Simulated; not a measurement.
Cu3Pt

The calculation's input:

```
crystal:
  lattice:
    - [3.6820534215, 0.0, 0.0]
    - [0.0, 3.6820534215, 0.0]
    - [0.0, 0.0, 3.6820534215]
  atoms:
    - { symbol: Cu, position: [0.0, 0.5, 0.5] }
    - { symbol: Cu, position: [0.5, 0.0, 0.5] }
    - { symbol: Cu, position: [0.5, 0.5, 0.0] }
    - { symbol: Pt, position: [0.0, 0.0, 0.0] }
basis:
  ecutwfc: 500
kpoints:
  mp_grid: { grid: [12, 12, 12] }
hamiltonian:
  xc: r2scan
scf:
  occupations: { method: gaussian, width: 0.1 }
output:
  forces: true
  stress: true
  eigenvalues: true
  write_density: true
  write_potential: true
  elf: true
  volumetric_format: npy
relax:
  adjacent_minimum: "off"
  f_tol: 0.01
  max_steps: 80
  cell: { stress_tol: 0.05 }
```

Launched as:

```sh
dft run input.yaml --threads 1 --pin off --max-ram 2560MiB --backend cpu --events-out ev --progress --plain --runs-dir out
```

Below, planes, directions and counts refer to the conventional cell (a = 3.68 Å, b = 3.68 Å, c = 3.68 Å, α = 90.00°, β = 90.00°, γ = 90.00°).

The fields are those of the relaxed geometry.

Space group Pm-3m; started from the database_221 prototype, which need not be the ambient phase; computed without spin polarisation.

Method: DFT r2SCAN, scalar-relativistic, plane waves, PAW.

What will maps of the valence pseudo-density and electron localisation function show?

Cu–Pt (2.60 Å): ρ is about 0.38 e/Å³ halfway; the ELF is about 0.30 at the midpoint; no shared electron pair shows on this line.

Does the calculation make it a metal, or give it a gap?

It has no gap at the Fermi level in this calculation.

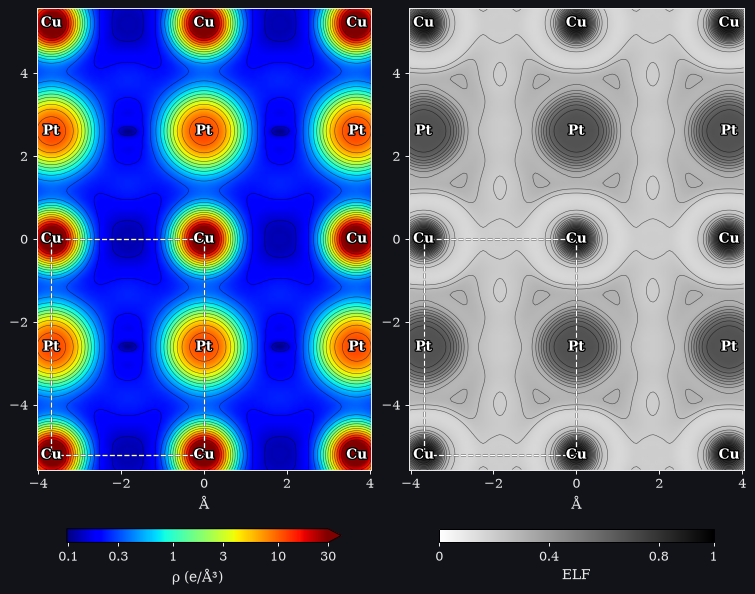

Computed valence pseudo-density and electron localisation function on the (110) plane of the conventional cell, in this order. 

Run time: the r2SCAN cell relaxation behind this (4 atoms in its input) took 83 s of wall time on one thread of Arm Neoverse V2, with a peak memory of 0.55 GiB. The host was shared, so the time is rough. The program was a development build.
